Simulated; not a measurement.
**ZrAl₁₇N₁₈ (cell with a defect): density, localisation and related maps**

Input

```
crystal:
  lattice:
    - [4.6706711409, 2.6966132405, -4.9836450386]
    - [0.0, -5.393226481, -4.9836450386]
    - [-4.6706711409, 2.6966132405, -4.9836450386]
  atoms:
    - { symbol: Zr, position: [0.0558815908, 0.3892149242, 0.0558815908], spin: 0.2 }
    - { symbol: Al, position: [0.0558815908, 0.0558815908, 0.3892149242] }
    - { symbol: Al, position: [0.3892149242, 0.3892149242, 0.7225482575] }
    - { symbol: Al, position: [0.7225482575, 0.3892149242, 0.3892149242] }
    - { symbol: Al, position: [0.3892149242, 0.0558815908, 0.0558815908] }
    - { symbol: Al, position: [0.0558815908, 0.7225482575, 0.7225482575] }
    - { symbol: Al, position: [0.3892149242, 0.7225482575, 0.3892149242] }
    - { symbol: Al, position: [0.7225482575, 0.0558815908, 0.7225482575] }
    - { symbol: Al, position: [0.7225482575, 0.7225482575, 0.0558815908] }
    - { symbol: Al, position: [0.7781038131, 0.1114371464, 0.1114371464] }
    - { symbol: Al, position: [0.7781038131, 0.7781038131, 0.4447704797] }
    - { symbol: Al, position: [0.1114371464, 0.1114371464, 0.7781038131] }
    - { symbol: Al, position: [0.4447704797, 0.1114371464, 0.4447704797] }
    - { symbol: Al, position: [0.1114371464, 0.7781038131, 0.1114371464] }
    - { symbol: Al, position: [0.7781038131, 0.4447704797, 0.7781038131] }
    - { symbol: Al, position: [0.1114371464, 0.4447704797, 0.4447704797] }
    - { symbol: Al, position: [0.4447704797, 0.7781038131, 0.7781038131] }
    - { symbol: Al, position: [0.4447704797, 0.4447704797, 0.1114371464] }
    - { symbol: "N", position: [0.9285628536, 0.2618961869, 0.9285628536], spin: 0.2 }
    - { symbol: "N", position: [0.9285628536, 0.9285628536, 0.2618961869] }
    - { symbol: "N", position: [0.2618961869, 0.2618961869, 0.5952295203] }
    - { symbol: "N", position: [0.5952295203, 0.2618961869, 0.2618961869] }
    - { symbol: "N", position: [0.2618961869, 0.9285628536, 0.9285628536] }
    - { symbol: "N", position: [0.9285628536, 0.5952295203, 0.5952295203] }
    - { symbol: "N", position: [0.2618961869, 0.5952295203, 0.2618961869] }
    - { symbol: "N", position: [0.5952295203, 0.9285628536, 0.5952295203] }
    - { symbol: "N", position: [0.5952295203, 0.5952295203, 0.9285628536] }
    - { symbol: "N", position: [0.9841184092, 0.3174517425, 0.3174517425], spin: 0.2 }
    - { symbol: "N", position: [0.9841184092, 0.9841184092, 0.6507850758] }
    - { symbol: "N", position: [0.3174517425, 0.3174517425, 0.9841184092], spin: 0.2 }
    - { symbol: "N", position: [0.6507850758, 0.3174517425, 0.6507850758] }
    - { symbol: "N", position: [0.3174517425, 0.9841184092, 0.3174517425] }
    - { symbol: "N", position: [0.9841184092, 0.6507850758, 0.9841184092], spin: 0.2 }
    - { symbol: "N", position: [0.3174517425, 0.6507850758, 0.6507850758] }
    - { symbol: "N", position: [0.6507850758, 0.9841184092, 0.9841184092] }
    - { symbol: "N", position: [0.6507850758, 0.6507850758, 0.3174517425] }
  host:
    lattice:
      - [3.1137807606, 0.0, 0.0]
      - [-1.5568903803, 2.6966132405, 0.0]
      - [0.0, 0.0, 4.9836450386]
    atoms:
      - { symbol: Al, position: [0.6666666667, 0.3333333333, 0.4990218942] }
      - { symbol: Al, position: [0.3333333333, 0.6666666667, 0.9990218942] }
      - { symbol: "N", position: [0.6666666667, 0.3333333333, 0.8809781058] }
      - { symbol: "N", position: [0.3333333333, 0.6666666667, 0.3809781058] }
basis:
  ecutwfc: 420
  xc_grid: 2
kpoints:
  mp_grid: { grid: [2, 2, 2], shift: [0.5, 0.5, 0.5] }
hamiltonian:
  xc: pbesol
scf:
  occupations: { method: gaussian, width: 0.02 }
  lower_state_search: "off"
output:
  forces: true
  stress: false
  eigenvalues: true
  populations: true
  charged_corrections:
    defect_position: [0.05588159, 0.38921492, 0.05588159]
    epsilon: [[8.2039, 0.0, 0.0], [0.0, 8.2039, 0.0], [0.0, 0.0, 9.7608]]
  write_density: true
  write_potential: true
  elf: true
  volumetric_format: npy
magnetization:
  spin_polarized: true
relax:
  adjacent_minimum: "off"
  f_tol: 0.03
  max_steps: 40
```

Launched as:

```sh
dft run input.yaml --threads 8 --pin off --max-ram 16384MiB --backend cpu --events-out ev --progress --plain --runs-dir out
```

The fields are those of the run's last geometry, not of the input's.

Spin-polarised.

Computed with an electronic-structure code, DFT PBEsol, scalar-relativistic, plane waves, PAW.

Core electrons are frozen (PAW), and the valence fields are smoothed inside the atomic spheres.

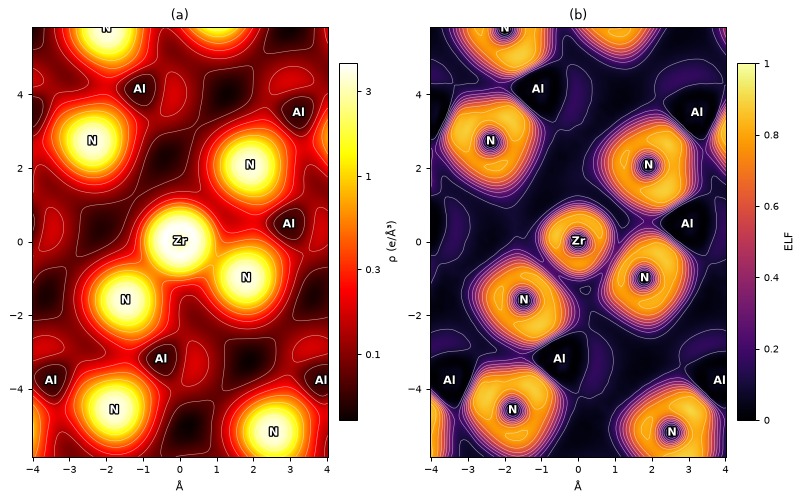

Figure 1. (a) valence pseudo-density; (b) ELF on the (101̄) plane of the calculation cell.

Read the bonding off the picture.

Answer. The plane passes through Zr, Al and N nuclei.
Al–N (1.88 Å): ρ is about 0.69 e/Å³ halfway; the ELF peaks at about 0.90 in the valence shell of N, 0.8 Å from its nucleus, and is about 0.85 at the midpoint.
Zr–N (2.06 Å): ρ at the midpoint is about 0.81 e/Å³; the ELF peaks at about 0.85 in the valence shell of N, 0.6 Å from its nucleus, and drops to about 0.30 between the two atoms (no shared electron pair shows on this line).
Al–N (1.89 Å): the density is about 0.68 e/Å³ at the midpoint; the ELF peaks at about 0.90 in the valence shell of N, 0.8 Å from its nucleus, and is about 0.85 at the midpoint.
Al–N (1.95 Å): ρ at the midpoint is about 0.6 e/Å³; the ELF peaks at about 0.90 between the atoms.
Zr–N (2.18 Å): the density is about 0.61 e/Å³ at the midpoint; the ELF peaks at about 0.85 in the valence shell of N, 0.7 Å from its nucleus, and drops to about 0.20 between the two atoms: no localised pair shows between them.
Between the atoms the lowest density in this plane is 0.04 e/Å³.
The features right at Zr lie inside the PAW spheres, where the map follows smoothed inner orbitals and isn't to be read closely.

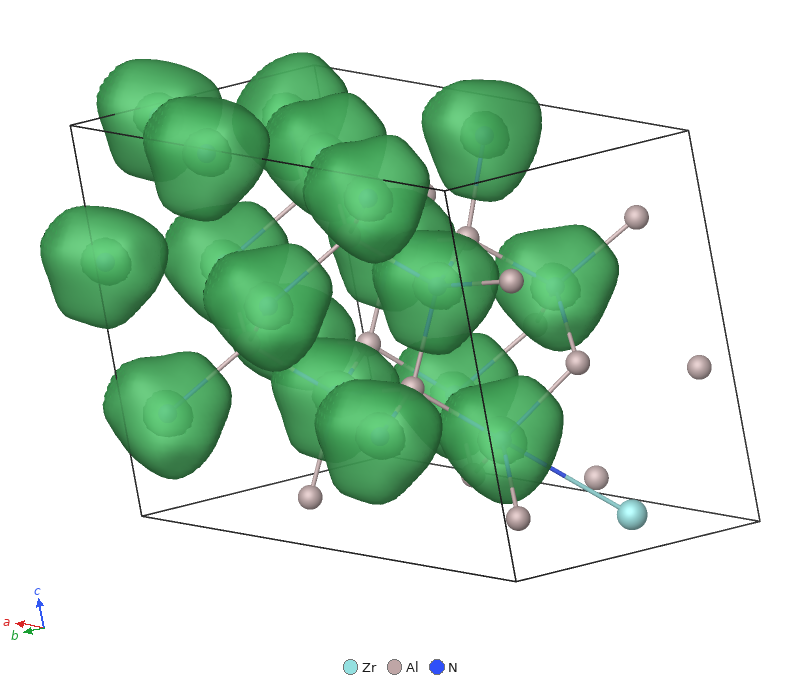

Figure 2. Isosurface of the electron localisation function at 0.65 (green), seen at an oblique angle. Only the valence region is drawn (cores and ρ < 0.01 e/Å³ removed). Sticks mark near contacts.

Describe the localisation domains.

Answer. At this value the surface marks out 18 regions on N in which the atom's valence shell and bonds are merged, counted in one cell of 36 atoms. Regions shared between cells count once. Profiles from the grid: Al–N (1.85 Å): the ELF peaks at about 0.90 in the valence shell of N, 0.7 Å from its nucleus, and is about 0.85 at the midpoint.

Does the calculation give a band gap?

Answer. It has no gap at the Fermi level in this calculation.

Timing: the PBEsol relaxation behind this (36 atoms in its input) took 36 s (wall time) on 8 threads of Arm Neoverse V1, with a peak memory of 1.1 GiB. The machine was shared with other jobs. The program was a development build.
